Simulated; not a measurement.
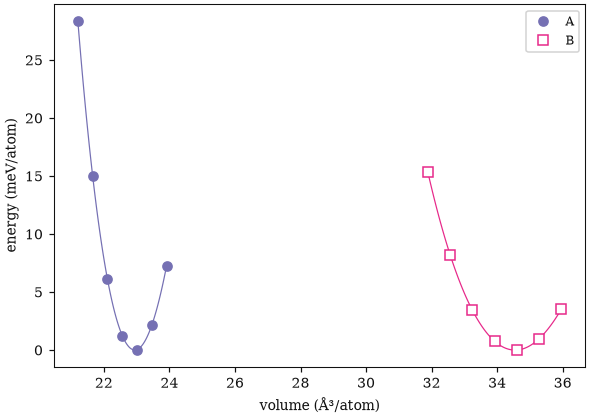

The figure compares two calculations of the energy against volume, each curve from its own zero. The first is for BaZn, space group Pm-3m (No. 221).

The cell holds 2 atoms.

Computed with an electronic-structure code: plane-wave DFT, no spin polarisation; energies at scaled volumes of the given cell, shape and fractions fixed, counted from the fit's minimum, third-order Birch-Murnaghan fit. Level: PBE.

```csv
setting,value
k mesh,7×7×7
occupations,Fermi–Dirac
smearing width,0.05 eV
potentials,built-in PAW
wave cutoff,420 eV
density cutoff,1680 eV
```

In the second, Ba is replaced by Y on all its sites, which gives YZn in the same structure. The second calculation uses k mesh 8×8×8.

Which of A and B is the second calculation, and what did the change do?

A. The equilibrium volume falls from 34.55 to 22.94 Å³/atom (−34 %) and the bulk modulus rises from 21.0 to 60.7 GPa (+189 %).

V0 and the bulk modulus come from third-order Birch–Murnaghan fits.

Cost: of two timed runs behind this (PBE equation of state; inputs of 2 atoms), the shorter took 6.4 s of wall time and the longer 6.9 s, on 2 threads of Arm Neoverse V1 or Arm Neoverse V2. The hosts were shared with other jobs. The program was a development build.
